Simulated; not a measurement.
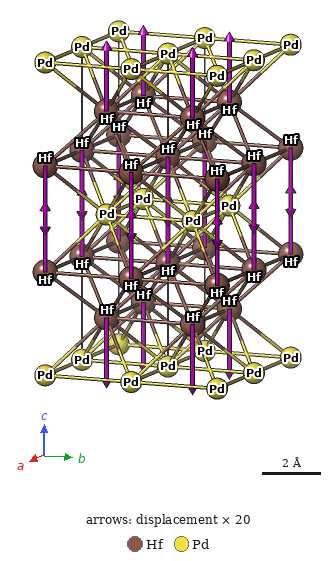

A relaxation of solid Hf2Pd (set up in I4/mmm) (coarse preliminary run). The starting structure is drawn; purple arrows show the displacements (the part carried along by the change of the cell is left out), 20 times their true length.

A ball-and-stick model of the conventional cell (2 times the calculation's cell), repeated 2 × 2 × 1 with one cell outlined, seen slightly off an axis. Lengths and directions refer to the drawn axes.

All numbers below come from DFT PBE, scalar-relativistic, plane waves, PAW. (plane-wave cutoff 420 eV; k-point mesh 8 × 8 × 8; occupations gaussian; smearing width 0.1 eV; no spin polarisation; cell and atoms relaxed; force threshold 0.05 eV/Å; at most 80 steps)

**Atoms of which element are displaced furthest, and by how much?**

Hafnium: up to 0.13 Å, against 0.00 Å for palladium.

**Describe the change and its energy.**

Over 4 accepted moves (5 points after the start) the energy falls by 0.335 eV per cell of the calculation. The largest force component goes from 2.5 to 0.018 eV/Å. Pressure: 2.98 GPa at the start and 0.09 GPa at the end. The SCF was repeated once at an unchanged geometry on a basis and grid sized afresh for the cell, which shifted the energy by 0.1 meV per cell of the calculation at most. The largest moves relative to the cell, 0.13 Å, are those of Hf atoms. Pd stays in place. The drawn cell changes as follows: a = b 3.251 → 3.291 Å (+1.2 %), c 11.061 → 10.857 Å (−1.8 %); the volume changes by +0.6 %. Near-neighbour distances that change, for instance: Hf–Hf 3.761 → 3.440 Å, Hf–Hf 2.901 → 3.061 Å, Hf–Pd 2.970 → 2.894 Å, Pd–Pd 3.251 → 3.291 Å. The space group stays I4/mmm (No. 139). The run took of the order of 50 core-seconds on a shared host.
